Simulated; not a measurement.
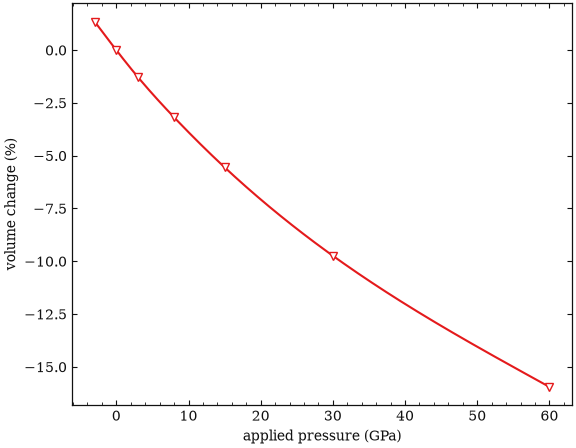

Plotted: volume change against applied pressure for Co₂Ge, space group P6_3/mmc (No. 194).

The given structure:
```yaml
crystal:
  lattice:
    - [3.94740, 0.00000, 0.00000]
    - [-1.97370, 3.41860, 0.00000]
    - [0.00000, 0.00000, 4.93150]
  atoms:
    - { symbol: Co, position: [0.66667, 0.33333, 0.25000] }
    - { symbol: Co, position: [0.00000, 0.00000, 0.50000] }
    - { symbol: Co, position: [0.00000, 0.00000, 0.00000] }
    - { symbol: Co, position: [0.33333, 0.66667, 0.75000] }
    - { symbol: Ge, position: [0.33333, 0.66667, 0.25000] }
    - { symbol: Ge, position: [0.66667, 0.33333, 0.75000] }
```

Calculation: volume, enthalpy and cell of a crystal along a series of hydrostatic pressures at zero temperature, keeping its symmetry; changes are against the given cell; the k mesh follows the cell and the gap; plane waves with PAW datasets, Γ-centred k mesh; energies extrapolated to zero smearing. Level: PBEsol, no spin polarisation.

- wave cutoff: 420 eV
- occupations: Gaussian
- k mesh at zero pressure: 12×12×8
- smearing width at zero pressure: 0.1 eV

From this curve and the settings, what does the calculation give for the change of a, change of c and enthalpy change at the same points?

The change of a falls from 0.40 % at applied pressure −3 GPa to −5.21 % at 60 GPa. The change of c falls from 0.53 % at applied pressure −3 GPa to −6.46 % at 60 GPa. The enthalpy change rises from −0.21 eV/atom at applied pressure −3 GPa to 3.77 eV/atom at 60 GPa.

| applied pressure (GPa) | change of a (%) | change of c (%) | enthalpy change (eV/atom) |
| --- | --- | --- | --- |
| −3 | 0.40 | 0.53 | −0.21 |
| 0 | 0.00 | 0.00 | 0.00 |
| 3 | −0.39 | −0.51 | 0.21 |
| 8 | −0.97 | −1.27 | 0.54 |
| 15 | −1.71 | −2.22 | 1.01 |
| 30 | −3.08 | −3.91 | 1.97 |
| 60 | −5.21 | −6.46 | 3.77 |

Note: no spin polarisation, a magnetic state may lie lower.

Timing: 7 timed runs behind this (inputs of 6 atoms) took 2.5 to 2.8 min of wall time each (median 2.6 min), on one thread of Arm Neoverse N1. Among them: PBEsol cell relaxation, 2.8 min. Launch command: `dft run input.yaml --threads 1 --pin off --max-ram 2560MiB --backend cpu --events-out ev --progress --plain --runs-dir out`. The hosts were shared with other jobs. The program was a development build.
